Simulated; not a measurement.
System: TaSi₂, space group P6_422 (No. 181).

The given structure:
```yaml
crystal:
  lattice:
    - [4.75834, 0.00000, 0.00000]
    - [-2.37917, 4.12084, 0.00000]
    - [0.00000, 0.00000, 6.56513]
  atoms:
    - { symbol: Ta, position: [0.50000, 0.00000, 0.00000] }
    - { symbol: Ta, position: [0.50000, 0.50000, 0.66667] }
    - { symbol: Ta, position: [0.00000, 0.50000, 0.33333] }
    - { symbol: Si, position: [0.15973, 0.31947, 0.00000] }
    - { symbol: Si, position: [0.84027, 0.15973, 0.66667] }
    - { symbol: Si, position: [0.68053, 0.84027, 0.33333] }
    - { symbol: Si, position: [0.84027, 0.68053, 0.00000] }
    - { symbol: Si, position: [0.15973, 0.84027, 0.66667] }
    - { symbol: Si, position: [0.31947, 0.15973, 0.33333] }
```

How it was computed, with an electronic-structure code: elastic stress-strain coefficients at zero temperature from small strains of the given cell, Voigt order xx yy zz yz xz xy, Cartesian axes of the cell vectors; plane waves with PAW datasets, Γ-centred k mesh. Level: PBEsol, no spin polarisation.

wave cutoff 420 eV; k mesh 12×12×6; occupations Fermi–Dirac; smearing width 0.15 eV; ions clamped; strain amplitude 0.005.

Predict the Young's modulus as a function of direction in the xy, xz and yz planes.

Over all directions E runs from 363 to 434 GPa, a ratio of 1.19. E is 363 GPa along x, 363 GPa along y and 434 GPa along z, and 380 GPa along the body diagonal x + y + z. The Hill averages are K = 196 GPa and G = 163 GPa with the ions clamped, Poisson's ratio 0.17; K/G = 1.21, below Pugh's empirical 1.75, a sign of brittle behaviour.

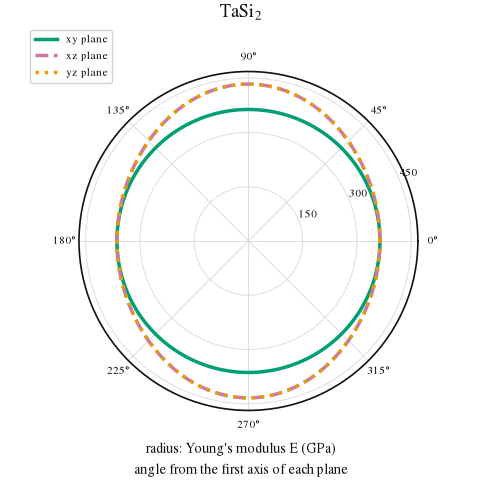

Caveats: metal sensitive to the k mesh.

Run time: the PBEsol elastic-constant run behind this (9 atoms in its input) took 70 s on 4 threads of Intel Xeon 6975P-C (Granite Rapids), with a peak memory of 1.3 GiB. Launch command: `dft run input.yaml --threads 4 --pin off --max-ram 12288MiB --backend cpu --events-out ev --progress --plain --runs-dir out`. The host was shared with other jobs. The program was a development build.
